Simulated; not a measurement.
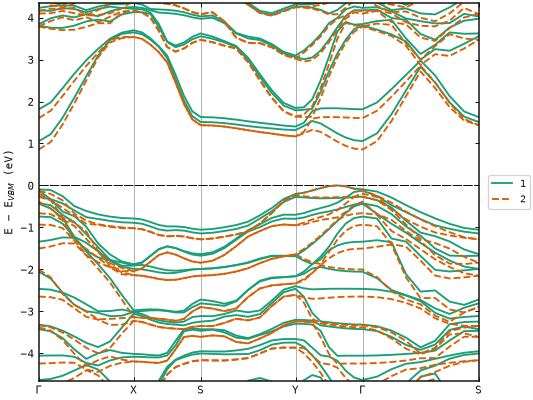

Band structures of HfS₃ (slab), 8 atoms in the cell, in two conditions, on a common k axis. Each is counted from its own valence-band top. Method: DFT PBE+D3(BJ), scalar-relativistic, plane waves, PAW, no spin polarisation.

Q: Which set of bands belongs to which condition: a field of 0.2 V/Å along the normal or −2 % strain along x?

A: 1: a field of 0.2 V/Å along the normal; 2: −2 % strain along x. With a field of 0.2 V/Å along the normal the gap along the path is 1.06 eV, indirect; with −2 % strain along x the gap along the path is 0.86 eV, indirect.

The top valence band spans 1.1 eV in the first set and 1.3 eV in the second.

Spin-orbit coupling is left out, which matters for Hf.

Of two timed runs behind this (inputs of 8 atoms), the shorter took 83 s of wall time and the longer 2.4 min, on 2 threads of Intel Xeon Platinum 8488C (Sapphire Rapids). The hosts were shared, and the program was a development build.
